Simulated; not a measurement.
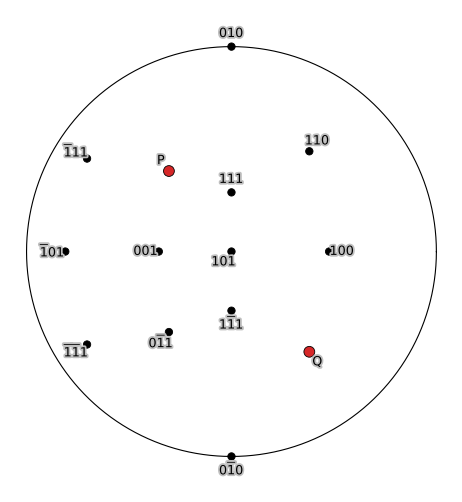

For Zr2Ga, the geometry relaxed with the program, DFT PBE, scalar-relativistic, plane waves, PAW: stereographic projection of plane normals (upper hemisphere) centred on (1 0 1). Geometry calculated from the standardised cell; symmetry tolerance 0.002 Å.

a = 6.717 Å, b = 6.717 Å, c = 5.447 Å, α = 90.00°, β = 90.00°, γ = 90.00°.

### Index the poles marked P, Q.

P is (0 1 1), 52.9° from the centre; Q is (1 −1 0), 63.6° from the centre.

### What is the angle between the normals of (0 −1 0) and (0 1 1), and what are their d_hkl = 1/|g|?

129.0°; d = 6.717 Å and 4.231 Å.

Time and hardware: a run of the PBE cell relaxation behind this (6 atoms in its input) took 83 s on one thread of Intel Xeon Platinum 8488C (Sapphire Rapids). The host was shared with other jobs. The program was a development build.
